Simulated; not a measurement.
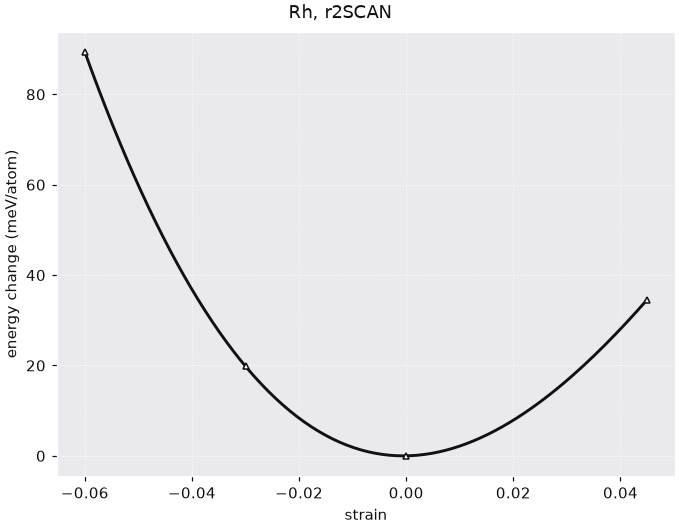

The plot gives the computed energy change against strain for Rh, space group P6_3/mmc (No. 194).

Structure:
```yaml
crystal:
  lattice:
    - [2.70364, 0.00000, 0.00000]
    - [-1.35182, 2.34142, 0.00000]
    - [0.00000, 0.00000, 4.34862]
  atoms:
    - { symbol: Rh, position: [0.66667, 0.33333, 0.75000] }
    - { symbol: Rh, position: [0.33333, 0.66667, 0.25000] }
```

Calculation: homogeneous strain of a crystal along one Voigt pattern with engineering shear, fractional coordinates fixed, by plane-wave density functional theory with PAW datasets, free energies less that of the undisturbed cell, pressure positive in compression; scalar-relativistic. Level: r2SCAN, no spin polarisation.

wave cutoff 500 eV; k mesh 24×24×14; occupations Gaussian; smearing width 0.15 eV; k shift (0, 0, 0) (mesh steps); start relaxed; strain pattern (1, 0, 0, 0, 0, 0) (xx yy zz yz xz xy with engineering shear).

From this curve and the settings, what does the calculation give for the tensile stress summed over the strain pattern and pressure at the same points?

The tensile stress summed over the strain pattern rises from −38.7 GPa at strain −0.060 to 16.3 GPa at 0.045, and changes sign near 0.000. The pressure falls from 21.5 GPa at strain −0.060 to −10.3 GPa at 0.045, and changes sign near 0.000.

```tsv
strain	tensile stress summed over the strain pattern (GPa)	pressure (GPa)
-0.060	-38.7	21.5
-0.030	-16.4	9.5
0.000	0.1	0.1
0.045	16.3	-10.3
```

Time and hardware: 4 of the runs behind this (r2SCAN single point; inputs of 2 atoms) needed 30 s to 1.9 min of wall time each, on one thread of Intel Xeon Platinum 8259CL (Skylake/Cascade Lake). Launch command: `dft run input.yaml --threads 1 --pin off --max-ram 2560MiB --backend cpu --events-out ev --progress --plain --runs-dir out`. The hosts were shared with other jobs. The program was a development build.
